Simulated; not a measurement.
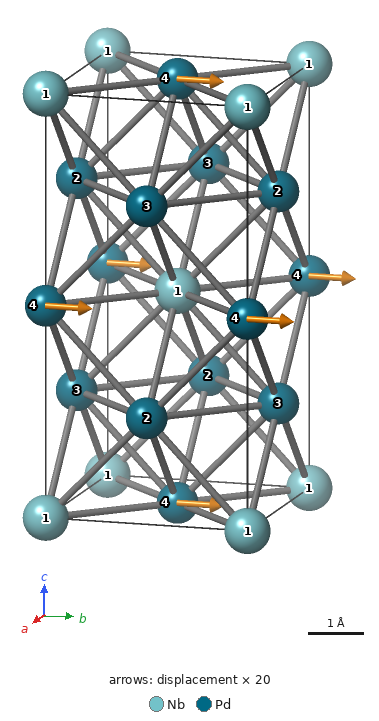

A symmetric starting cell of NbPd3. The orange arrows show how the atoms are displaced, magnified 20 times. Style: ball-and-stick. Shown: the conventional cell (2 times the calculation's cell), slightly off an axis. Lengths and directions refer to the drawn axes.

Level of theory: DFT PBEsol, scalar-relativistic, plane waves, PAW. Set-up: plane-wave cutoff 420 eV; k-point mesh 14 × 14 × 14; occupations gaussian; smearing width 0.1 eV; no spin polarisation.

Q: What was done to the structure, and with what result?

A: A single atom, Pd4, is moved by 0.05 Å along +b. No relaxation follows. The starting cell wasn't computed here and needn't be at equilibrium, so the pressure needn't be due to the change alone. The pressure is 1.1 GPa (not all of it need come from the change, since the unchanged cell can be under pressure at this level too). The principal stresses (compression positive) are 1.0 GPa along c and 1.2 GPa across it. The largest force is 0.32 eV/Å, on Pd4, along −b. The forces mostly point back along the displacements (cosine −0.86). Near-neighbour distances before and after: Nb–Pd 2.737 → 2.705 to 2.769 Å, Pd–Pd 2.776 → 2.744 to 2.807 Å. The space group (tolerance 0.01 Å) goes from I4/mmm (No. 139) to Imm2 (No. 44).

The PBEsol single point behind this (4 atoms in its input) took 2.9 min (wall time) on one thread (processor not recorded). Launch command: `dft run input.yaml --threads 1 --pin off --max-ram 1331MiB --backend cpu --events-out ev --progress --plain --runs-dir out`. The program was a development build.
